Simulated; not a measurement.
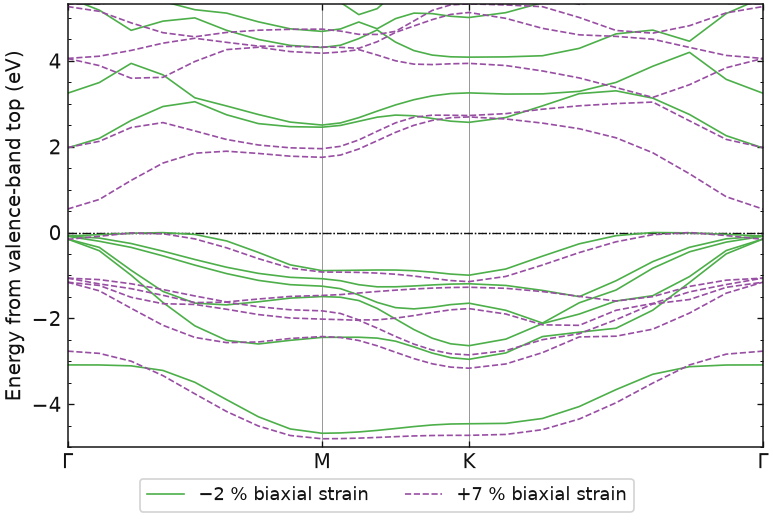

Band structures of InSe (slab), 4 atoms in the cell, in two conditions, on a common k axis. Each is counted from its own valence-band top. Method: DFT PBE+D3(BJ), scalar-relativistic, plane waves, PAW, no spin polarisation.

> What does the change do to the gap?

With −2 % biaxial strain the gap along the path is 1.97 eV, indirect; with +7 % biaxial strain the gap along the path is 0.55 eV, indirect. The change is −1.42 eV from the first to the second.

Cost: of two timed runs behind this (PBE+D3(BJ) relaxation), the shorter took 63 s of wall time and the longer 68 s, on 2 threads of Intel Xeon 6975P-C (Granite Rapids). Shared hosts; development build.
